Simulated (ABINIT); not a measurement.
**Run report: IrO2, single-point calculation**

System: IrO2 (P4₂/mnm, 6 atoms in the cell).
Method: Kohn-Sham DFT of a periodic cell, PBE, JTH PAW PBE v2.0, no spin polarisation (ABINIT 10.8.3).

The structure derives from an entry of the Crystallography Open Database.

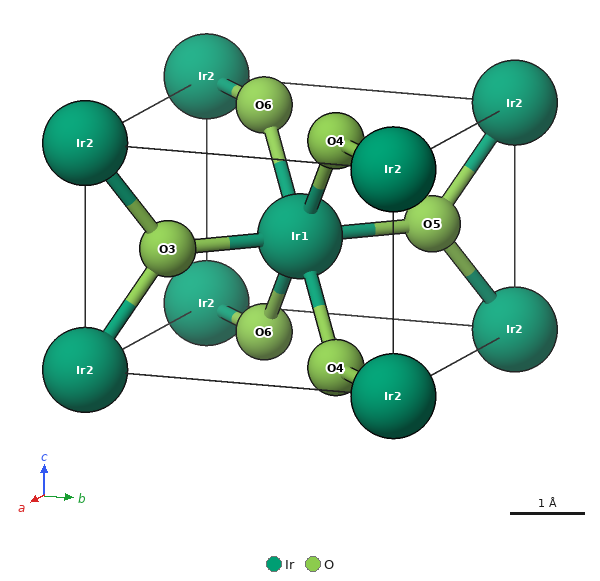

Fig. 1: The structure (ball-and-stick view of the cell of the calculation, seen slightly off an axis; atoms are numbered from 1 in the order of the input). Near neighbours in the crystal (not all of them lie inside the picture): Ir has 6 O at 1.96 to 2.00 Å; O has 3 Ir at 1.96 to 2.00 Å.

**Input file**
```
# Pseudopotentials
pp_dirpath "./"
pseudos "Ir.GGA_PBE-JTH.xml, O.GGA_PBE-JTH.xml"

# Structure
acell 3*1.0
rprim
     8.5134051641     0.0000000000     0.0000000000
     0.0000000000     8.5134051641     0.0000000000
     0.0000000000     0.0000000000     5.9688889372
ntypat 2
znucl 77 8
natom 6
typat 1 1 2 2 2 2
xred
     0.5000000000     0.5000000000     0.5000000000
     0.0000000000     0.0000000000     0.0000000000
     0.8077000000     0.1923000000     0.5000000000
     0.6923000000     0.6923000000     0.0000000000
     0.1923000000     0.8077000000     0.5000000000
     0.3077000000     0.3077000000     0.0000000000

# Plane-wave basis
ecut 625.861884 eV
pawecutdg 45.0
pawxcdev 0
pawovlp 30

# k points
kptopt 1
ngkpt 6 6 8
nshiftk 1
shiftk 0.0 0.0 0.0

# Exchange and correlation
ixc 11

# Bands and occupations
nband 33
occopt 3
tsmear 0.05 eV

# SCF cycle
nstep 100
tolvrs 1.0e-9

# Output
iomode 3
prtwf 0
prteig 0
prtebands 0
enunit 2
prtden 1
prtvha 1
prtvclmb 1
prtpot 1
```

Hardware: 1 thread of Arm Neoverse V1, 24 GiB of memory available, shared host.

Launched with:
```bash
abinit run.abi > log 2>&1
```

**Output**
```
.Version 10.8.3 of ABINIT
 Symmetries : space group P4_2/m n m (#136); Bravais tP (primitive tetrag.)
================================================================================
 Values of the parameters that define the memory need of the present run
     intxc =       0    ionmov =       0      iscf =      17    lmnmax =      18
     lnmax =       6     mgfft =      40  mpssoang =       3    mqgrid =    3001
     natom =       6  nloc_mem =       2    nspden =       1   nspinor =       1
    nsppol =       1      nsym =      16    n1xccc =       1    ntypat =       2
    occopt =       3   xclevel =       2
       mpw =        2298          nfft =       43200          nkpt =          50
 PAW method is used; the additional fine FFT grid is defined by:
   mgfftf=        54    nfftf =    116640
================================================================================
================================================================================

--------------------------------------------------------------------------------
------------- Echo of variables that govern the present computation ------------
--------------------------------------------------------------------------------
 -outvars: echo values of preprocessed input variables --------
            acell      1.0000000000E+00  1.0000000000E+00  1.0000000000E+00 Bohr
              amu      1.92220000E+02  1.59994000E+01
             ecut      2.30000000E+01 Hartree
           enunit           2
              ixc          11
         kptrlatt        6    0    0      0    6    0      0    0    8
          kptrlen      4.77511115E+01
            natom           6
            nband          33
            ngfft          40      40      27
          ngfftdg          54      54      40
             nkpt          50
            nstep         100
             nsym          16
           ntypat           2
           occopt           3
        pawecutdg      4.50000000E+01 Hartree
          pawovlp      3.0000000000E+01
         pawxcdev           0
        prtebands           0
           prteig           0
           prtpot           1
         prtvclmb           1
           prtvha           1
            prtwf           0
            rprim      8.5134051641E+00  0.0000000000E+00  0.0000000000E+00
                       0.0000000000E+00  8.5134051641E+00  0.0000000000E+00
                       0.0000000000E+00  0.0000000000E+00  5.9688889372E+00
          spgroup         136
           tolvrs      1.00000000E-09
           tsmear      1.83746611E-03 Hartree
            typat      1  1  2  2  2  2
           useylm           1
           xangst      2.2525499985E+00  2.2525499985E+00  1.5792999989E+00
                       0.0000000000E+00  0.0000000000E+00  0.0000000000E+00
                       3.6387692676E+00  8.6633072942E-01  1.5792999989E+00
                       3.1188807279E+00  3.1188807279E+00  0.0000000000E+00
                       8.6633072942E-01  3.6387692676E+00  1.5792999989E+00
                       1.3862192691E+00  1.3862192691E+00  0.0000000000E+00
            xcart      4.2567025820E+00  4.2567025820E+00  2.9844444686E+00
                       0.0000000000E+00  0.0000000000E+00  0.0000000000E+00
                       6.8762773510E+00  1.6371278131E+00  2.9844444686E+00
                       5.8938303951E+00  5.8938303951E+00  0.0000000000E+00
                       1.6371278131E+00  6.8762773510E+00  2.9844444686E+00
                       2.6195747690E+00  2.6195747690E+00  0.0000000000E+00
             xred      5.0000000000E-01  5.0000000000E-01  5.0000000000E-01
                       0.0000000000E+00  0.0000000000E+00  0.0000000000E+00
                       8.0770000000E-01  1.9230000000E-01  5.0000000000E-01
                       6.9230000000E-01  6.9230000000E-01  0.0000000000E+00
                       1.9230000000E-01  8.0770000000E-01  5.0000000000E-01
                       3.0770000000E-01  3.0770000000E-01  0.0000000000E+00
            znucl       77.00000    8.00000

================================================================================

 chkinp: Checking input parameters for consistency.

================================================================================
== DATASET  1 ==================================================================

--- !DatasetInfo
iteration_state: {dtset: 1, }
dimensions: {natom: 6, nkpt: 50, mband: 33, nsppol: 1, nspinor: 1, nspden: 1, mpw: 2298, }
cutoff_energies: {ecut:  23.0, pawecutdg:  45.0, }
electrons: {nelect:   5.40000000E+01, charge:   0.00000000E+00, occopt:   3.00000000E+00, tsmear:   1.83746611E-03, }
meta: {optdriver: 0, ionmov: 0, optcell: 0, iscf: 17, paral_kgb: 0, }
...

 Exchange-correlation functional for the present dataset will be:
  GGA: Perdew-Burke-Ernzerhof functional - ixc=11
  J.P.Perdew, K.Burke, M.Ernzerhof, PRL 77, 3865 (1996)

 Real(R)+Recip(G) space primitive vectors, cartesian coordinates (Bohr,Bohr^-1):
 R(1)=  8.5134052  0.0000000  0.0000000  G(1)=  0.1174618  0.0000000  0.0000000
 R(2)=  0.0000000  8.5134052  0.0000000  G(2)=  0.0000000  0.1174618  0.0000000
 R(3)=  0.0000000  0.0000000  5.9688889  G(3)=  0.0000000  0.0000000  0.1675354
 Unit cell volume ucvol=  4.3261354E+02 bohr^3
 Angles (23,13,12)=  9.00000000E+01  9.00000000E+01  9.00000000E+01 degrees

 Coarse grid specifications (used for wave-functions):

 getcut: wavevector=  0.0000  0.0000  0.0000  ngfft=  40  40  27
         ecut(hartree)=     23.000   => boxcut(ratio)=   2.01767

 Fine grid specifications (used for densities):

 getcut: wavevector=  0.0000  0.0000  0.0000  ngfft=  54  54  40
         ecut(hartree)=     45.000   => boxcut(ratio)=   2.10048

--- Pseudopotential description ------------------------------------------------
- pspini: atom type   1  psp file is ./Ir.GGA_PBE-JTH.xml
 Pseudopotential format is: paw10
 basis_size (lnmax)=  6 (lmn_size= 18), orbitals=   0   0   1   1   2   2
 Spheres core radius: rc_sph= 2.51065676
 Shapefunction is SIN type: shapef(r)=[sin(pi*r/rshp)/(pi*r/rshp)]**2
 Radius for shape functions =  2.20407242
 Compensation charge density is not taken into account in XC energy/potential

- pspini: atom type   2  psp file is ./O.GGA_PBE-JTH.xml
 Pseudopotential format is: paw10
 basis_size (lnmax)=  4 (lmn_size=  8), orbitals=   0   0   1   1
 Spheres core radius: rc_sph= 1.41465230
 Shapefunction is SIN type: shapef(r)=[sin(pi*r/rshp)/(pi*r/rshp)]**2
 Radius for shape functions =  1.20231231
 Compensation charge density is not taken into account in XC energy/potential

   4.77804118E+03                                ecore*ucvol(ha*bohr**3)
--------------------------------------------------------------------------------

================================================================================

--- !BeginCycle
iteration_state: {dtset: 1, }
solver: {iscf: 17, nstep: 100, nline: 4, wfoptalg: 10, }
tolerances: {tolvrs: 1.00E-09, }
...

     iter   Etot(hartree)      deltaE(h)  residm     nres2
 ETOT  1  -214.85341451199    -2.149E+02 2.954E+01 3.589E+01
 ETOT  2  -218.56613130869    -3.713E+00 1.404E-01 9.930E+00
 ETOT  3  -218.55853639327     7.595E-03 2.730E-01 2.797E+00
 ETOT  4  -218.56976132293    -1.122E-02 1.898E-02 4.198E+00
 ETOT  5  -218.56120745296     8.554E-03 1.167E-02 1.695E-02
 ETOT  6  -218.56198475317    -7.773E-04 2.038E-03 1.431E-02
 ETOT  7  -218.56201961440    -3.486E-05 2.884E-03 5.233E-03
 ETOT  8  -218.56202568496    -6.071E-06 1.326E-03 1.889E-04
 ETOT  9  -218.56202676882    -1.084E-06 1.909E-03 2.928E-05
 ETOT 10  -218.56202686972    -1.009E-07 9.992E-04 7.235E-06
 ETOT 11  -218.56202688284    -1.312E-08 1.261E-03 8.658E-07
 ETOT 12  -218.56202688364    -7.942E-10 9.081E-04 1.251E-07
 ETOT 13  -218.56202688404    -4.049E-10 8.531E-04 1.839E-08
 ETOT 14  -218.56202688415    -1.127E-10 9.241E-04 5.449E-10

 At SCF step   14       nres2   =  5.45E-10 < tolvrs=  1.00E-09 =>converged.

 Cartesian components of stress tensor (hartree/bohr^3)
  sigma(1 1)= -1.57187138E-04  sigma(3 2)=  0.00000000E+00
  sigma(2 2)= -1.57187138E-04  sigma(3 1)=  0.00000000E+00
  sigma(3 3)= -2.04240493E-04  sigma(2 1)=  0.00000000E+00

--- !ResultsGS
iteration_state: {dtset: 1, }
comment   : Summary of ground state results
lattice_vectors:
- [  8.5134052,   0.0000000,   0.0000000, ]
- [  0.0000000,   8.5134052,   0.0000000, ]
- [  0.0000000,   0.0000000,   5.9688889, ]
lattice_lengths: [   8.51341,    8.51341,    5.96889, ]
lattice_angles: [ 90.000,  90.000,  90.000, ] # degrees, (23, 13, 12)
lattice_volume:   4.3261354E+02
convergence: {deltae: -1.127E-10, res2:  5.449E-10, residm:  9.241E-04, diffor: null, }
etotal    :  -2.18562027E+02
entropy   :   0.00000000E+00
fermie    :   3.16194063E-01
cartesian_stress_tensor: # hartree/bohr^3
- [ -1.57187138E-04,   0.00000000E+00,   0.00000000E+00, ]
- [  0.00000000E+00,  -1.57187138E-04,   0.00000000E+00, ]
- [  0.00000000E+00,   0.00000000E+00,  -2.04240493E-04, ]
pressure_GPa:   5.0861E+00
xred      :
- [  5.0000E-01,   5.0000E-01,   5.0000E-01, Ir]
- [  0.0000E+00,   0.0000E+00,   0.0000E+00, Ir]
- [  8.0770E-01,   1.9230E-01,   5.0000E-01,  O]
- [  6.9230E-01,   6.9230E-01,   0.0000E+00,  O]
- [  1.9230E-01,   8.0770E-01,   5.0000E-01,  O]
- [  3.0770E-01,   3.0770E-01,   0.0000E+00,  O]
cartesian_forces: # hartree/bohr
- [  3.61400724E-20,  -0.00000000E+00,  -0.00000000E+00, ]
- [  3.61400724E-20,  -0.00000000E+00,  -0.00000000E+00, ]
- [  1.24758838E-03,  -1.24758838E-03,  -0.00000000E+00, ]
- [ -1.24758838E-03,  -1.24758838E-03,  -0.00000000E+00, ]
- [ -1.24758838E-03,   1.24758838E-03,  -0.00000000E+00, ]
- [  1.24758838E-03,   1.24758838E-03,  -0.00000000E+00, ]
force_length_stats: {min:   3.61400724E-20, max:   1.76435640E-03, mean:   1.17623760E-03, }
...

 Integrated electronic density in atomic spheres:
 ------------------------------------------------
 Atom  Sphere_radius  Integrated_density
    1        2.51066         13.80529634
    2        2.51066         13.80529634
    3        1.41465          4.57726626
    4        1.41465          4.57726626
    5        1.41465          4.57726626
    6        1.41465          4.57726626

================================================================================

 ----iterations are completed or convergence reached----

 Mean square residual over all n,k,spin=   13.445E-07; max=  92.405E-05
 reduced coordinates (array xred) for    6 atoms
       0.500000000000      0.500000000000      0.500000000000
       0.000000000000      0.000000000000      0.000000000000
       0.807700000000      0.192300000000      0.500000000000
       0.692300000000      0.692300000000      0.000000000000
       0.192300000000      0.807700000000      0.500000000000
       0.307700000000      0.307700000000      0.000000000000
 rms dE/dt=  7.0808E-03; max dE/dt=  1.0621E-02; dE/dt below (all hartree)
    1       0.000000000000      0.000000000000      0.000000000000
    2       0.000000000000      0.000000000000      0.000000000000
    3      -0.010621225341      0.010621225341      0.000000000000
    4       0.010621225341      0.010621225341      0.000000000000
    5       0.010621225341     -0.010621225341      0.000000000000
    6      -0.010621225341     -0.010621225341      0.000000000000

 cartesian coordinates (angstrom) at end:
    1      2.25254999848466     2.25254999848466     1.57929999891722
    2      0.00000000000000     0.00000000000000     0.00000000000000
    3      3.63876926755212     0.86633072941720     1.57929999891722
    4      3.11888072790186     3.11888072790186     0.00000000000000
    5      0.86633072941720     3.63876926755212     1.57929999891722
    6      1.38621926906746     1.38621926906746     0.00000000000000

 cartesian forces (hartree/bohr) at end:
    1      0.00000000000000    -0.00000000000000    -0.00000000000000
    2      0.00000000000000    -0.00000000000000    -0.00000000000000
    3      0.00124758837809    -0.00124758837809    -0.00000000000000
    4     -0.00124758837809    -0.00124758837809    -0.00000000000000
    5     -0.00124758837809     0.00124758837809    -0.00000000000000
    6      0.00124758837809     0.00124758837809    -0.00000000000000
 frms,max,avg= 8.3172559E-04 1.2475884E-03   0.000E+00  0.000E+00  0.000E+00 h/b

 cartesian forces (eV/Angstrom) at end:
    1      0.00000000000000    -0.00000000000000    -0.00000000000000
    2      0.00000000000000    -0.00000000000000    -0.00000000000000
    3      0.06415357380422    -0.06415357380422    -0.00000000000000
    4     -0.06415357380422    -0.06415357380422    -0.00000000000000
    5     -0.06415357380422     0.06415357380422    -0.00000000000000
    6      0.06415357380422     0.06415357380422    -0.00000000000000
 frms,max,avg= 4.2769049E-02 6.4153574E-02   0.000E+00  0.000E+00  0.000E+00 e/A
 length scales=  1.000000000000  1.000000000000  1.000000000000 bohr
              =  0.529177210544  0.529177210544  0.529177210544 angstroms
 Fermi (or HOMO) energy (hartree) =   0.31619   Average Vxc (hartree)=  -0.42669
 Eigenvalues (hartree) for nkpt=  50  k points:
 kpt#   1, nband= 33, wtk=  0.00347, kpt=  0.0000  0.0000  0.0000 (reduced coord)
  -1.53599   -1.53599   -1.53124   -1.53069   -1.52575   -1.52575   -0.46345   -0.41899
  -0.37970   -0.37970   -0.04456   -0.03499    0.02492    0.02492    0.02669    0.12723
   0.13597    0.13597    0.18402    0.20790    0.20790    0.22128    0.22867    0.22867
   0.23055    0.23168    0.23518    0.34651    0.36300    0.47021    0.47027    0.47103
   0.48606
      occupation numbers for kpt#   1
   2.00000    2.00000    2.00000    2.00000    2.00000    2.00000    2.00000    2.00000
   2.00000    2.00000    2.00000    2.00000    2.00000    2.00000    2.00000    2.00000
   2.00000    2.00000    2.00000    2.00000    2.00000    2.00000    2.00000    2.00000
   2.00000    2.00000    2.00000    0.00000    0.00000    0.00000    0.00000    0.00000
   0.00000
 prteigrs : prtvol=0 or 1, do not print more k-points.

 Fermi (or HOMO) energy (eV) =   8.60408   Average Vxc (eV)= -11.61094
 Eigenvalues (   eV  ) for nkpt=  50  k points:
 kpt#   1, nband= 33, wtk=  0.00347, kpt=  0.0000  0.0000  0.0000 (reduced coord)
 -41.79631  -41.79631  -41.66715  -41.65220  -41.51779  -41.51779  -12.61118  -11.40127
 -10.33224  -10.33224   -1.21247   -0.95202    0.67806    0.67806    0.72628    3.46210
   3.69983    3.69983    5.00740    5.65726    5.65726    6.02131    6.22241    6.22241
   6.27346    6.30427    6.39966    9.42906    9.87763   12.79512   12.79668   12.81744
  13.22637
 prteigrs : prtvol=0 or 1, do not print more k-points.

--- !EnergyTerms
iteration_state     : {dtset: 1, }
comment             : Components of total free energy in Hartree
kinetic             :  4.96012336598115E+01
hartree             :  4.22316706643944E+01
xc                  : -1.88951338717336E+01
Ewald energy        : -1.75572045105215E+02
psp_core            :  1.10445947474060E+01
local_psp           : -1.46267756847123E+02
PAW spherical_terms :  1.92962557751584E+01
internal            : -2.18561180977302E+02
'-kT*entropy'       : -8.34573339821027E-04
total_energy        : -2.18562015550641E+02
total_energy_eV     : -5.94737542384861E+03
...

--- !EnergyTermsDC
iteration_state     : {dtset: 1, }
comment             : '"Double-counting" decomposition of free energy'
band_energy         : -1.68570000010367E+01
Ewald energy        : -1.75572045105215E+02
psp_core            :  1.10445947474060E+01
xc_dc               : -3.71129436635735E+01
PAW spherical_terms : -6.37982883941426E-02
internal            : -2.18561192310814E+02
'-kT*entropy'       : -8.34573339821027E-04
total_energy_dc     : -2.18562026884154E+02
total_energy_dc_eV  : -5.94737573224918E+03
...

--- !EnergyTermsWithPAWCore
iteration_state     : {dtset: 1, }
comment             : 'Components of total free energy, including PAW core contributions'
Total energy        : -3.59566939277807E+04
Total energy DC     : -3.59566939391142E+04
Total energy (eV)   : -9.78431486597361E+05
Total energy DC (eV): -9.78431486905762E+05
...

 Cartesian components of stress tensor (hartree/bohr^3)
  sigma(1 1)= -1.57187138E-04  sigma(3 2)=  0.00000000E+00
  sigma(2 2)= -1.57187138E-04  sigma(3 1)=  0.00000000E+00
  sigma(3 3)= -2.04240493E-04  sigma(2 1)=  0.00000000E+00

-Cartesian components of stress tensor (GPa)         [Pressure=  5.0861E+00 GPa]
- sigma(1 1)= -4.62460527E+00  sigma(3 2)=  0.00000000E+00
- sigma(2 2)= -4.62460527E+00  sigma(3 1)=  0.00000000E+00
- sigma(3 3)= -6.00896277E+00  sigma(2 1)=  0.00000000E+00

== END DATASET(S) ==============================================================
================================================================================

 -outvars: echo values of variables after computation  --------
            acell      1.0000000000E+00  1.0000000000E+00  1.0000000000E+00 Bohr
           etotal     -2.1856202688E+02
            fcart      3.6140072416E-20 -0.0000000000E+00 -0.0000000000E+00
                       3.6140072416E-20 -0.0000000000E+00 -0.0000000000E+00
                       1.2475883781E-03 -1.2475883781E-03 -0.0000000000E+00
                      -1.2475883781E-03 -1.2475883781E-03 -0.0000000000E+00
                      -1.2475883781E-03  1.2475883781E-03 -0.0000000000E+00
                       1.2475883781E-03  1.2475883781E-03 -0.0000000000E+00
            rprim      8.5134051641E+00  0.0000000000E+00  0.0000000000E+00
                       0.0000000000E+00  8.5134051641E+00  0.0000000000E+00
                       0.0000000000E+00  0.0000000000E+00  5.9688889372E+00
           strten     -1.5718713811E-04 -1.5718713811E-04 -2.0424049331E-04
                       0.0000000000E+00  0.0000000000E+00  0.0000000000E+00
           xangst      2.2525499985E+00  2.2525499985E+00  1.5792999989E+00
                       0.0000000000E+00  0.0000000000E+00  0.0000000000E+00
                       3.6387692676E+00  8.6633072942E-01  1.5792999989E+00
                       3.1188807279E+00  3.1188807279E+00  0.0000000000E+00
                       8.6633072942E-01  3.6387692676E+00  1.5792999989E+00
                       1.3862192691E+00  1.3862192691E+00  0.0000000000E+00
             xred      5.0000000000E-01  5.0000000000E-01  5.0000000000E-01
                       0.0000000000E+00  0.0000000000E+00  0.0000000000E+00
                       8.0770000000E-01  1.9230000000E-01  5.0000000000E-01
                       6.9230000000E-01  6.9230000000E-01  0.0000000000E+00
                       1.9230000000E-01  8.0770000000E-01  5.0000000000E-01
                       3.0770000000E-01  3.0770000000E-01  0.0000000000E+00
 Calculation completed.
```

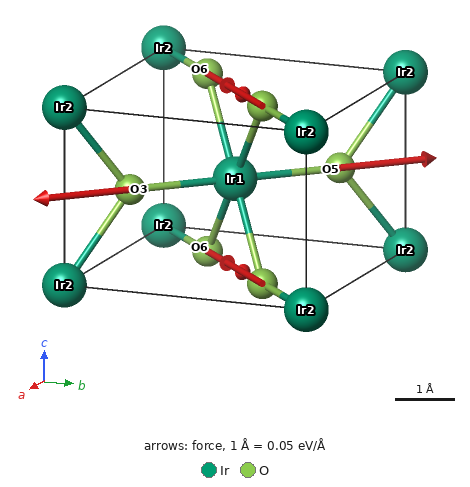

Fig. 2: Forces on the atoms as red arrows (ball-and-stick view of the cell of the calculation, seen slightly off an axis; atoms are numbered from 1 in the order of the input). The largest act on all 4 O atoms (0.09 eV/Å). The geometry is not a stationary point of this energy.

**Key numbers**

```csv
quantity,value
outcome,converged
space group (tolerance 0.01 Å),P4₂/mnm (136)
electrons treated,54
free energy,−5947.3757 eV
Fermi energy,8.604 eV
gap on the k-point mesh,none (metallic)
pressure,5.09 GPa
largest force (length of the vector),0.091 eV/Å
wall time,2.8 min
peak memory,0.23 GiB
```

**Notes**

Spin–orbit coupling is left out, which matters for Ir. The cell is under a pressure of 5.1 GPa at this level, so it is not at its volume of zero pressure.
